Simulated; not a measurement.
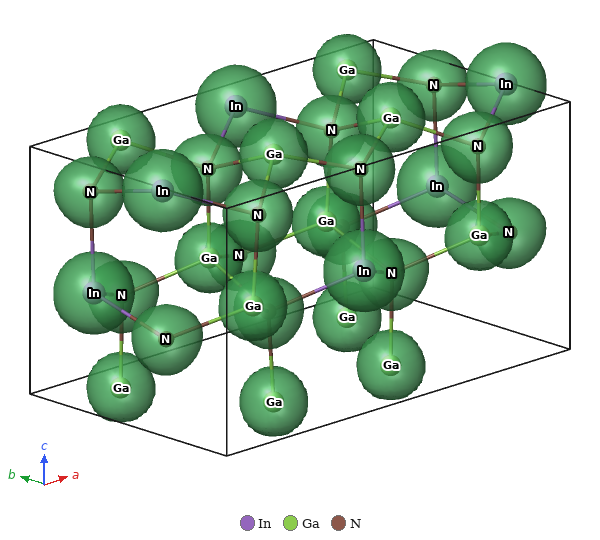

The picture shows: InGa$_{2}$N$_{3}$. Isosurface of the valence charge density (pseudo) at 1 e/Å³ (green), seen at an oblique angle. Sticks mark near contacts.

Space group Cmc2₁; a structure from a database of computed crystals, not necessarily the ambient phase.

Theory: DFT PBE, scalar-relativistic, plane waves, PAW.

The density is the valence pseudo-density of a PAW calculation; it isn't the true density close to the nuclei.

Question: What does this surface tell about the bonding?

Answer: At this value the density breaks into separate islands; it holds about 65 % of the electrons treated as valence (semicore included). It bridges none of the near contacts. It is pinched off along the shortest Ga–N (1.97 Å) and In–N (2.18 Å) contacts. On the grid the lowest density along these lines, outside the cores, is 0.69 e/Å³ (Ga–N, 1.97 Å) and 0.56 e/Å³ (In–N, 2.18 Å).

A run of the PBE cell relaxation behind this (12 atoms in its input) took 2.4 min (wall time) on 2 threads of Arm Neoverse V1, with a peak memory of 0.7 GiB. The host was shared, and the program was a development build.
